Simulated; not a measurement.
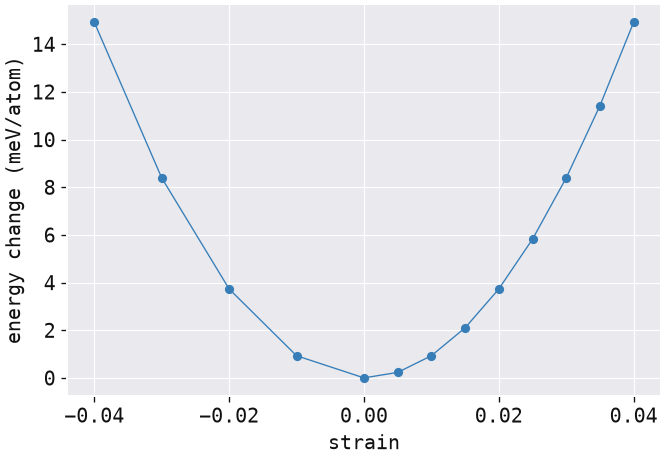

The plot gives the computed energy change against strain.

How it was computed, with an electronic-structure code: homogeneous strain of a crystal along one Voigt pattern with engineering shear, fractional coordinates fixed, by plane-wave density functional theory with PAW datasets, free energies less that of the undisturbed cell, pressure positive in compression; scalar-relativistic. Level: r2SCAN, no spin polarisation.

For which of these solids was it computed?
A. Cu, P6_3/mmc (No. 194), 11.4 Å³/atom, strain pattern [1, 1, 0, 0, 0, 0]
B. Rh, Fm-3m (No. 225), 13.8 Å³/atom, strain pattern [0, 1, 0, 0, 0, 0]
C. MoP₄, C2/c (No. 15), 16.3 Å³/atom, strain pattern [0, 0, 0, 0, 0, 1]

C, MoP₄: energy change from 0.00 meV/atom to 14.92 meV/atom. The others give: Rh, energy change from 0.00 meV/atom to 8.33 meV/atom; Cu, energy change from 0 meV/atom to 1121 meV/atom.

For Cu, limits of the calculation: reference crystal is not relaxed.

For Rh, limits of the calculation: reference crystal is not relaxed.

Time and hardware: 29 of the runs behind this (r2SCAN single point) took 8.2 s to 2.9 min of wall time each (median 23 s), on 1 to 2 threads of various AMD EPYC, Arm Neoverse and Intel Xeon processors. The hosts were shared, and the program was a development build.
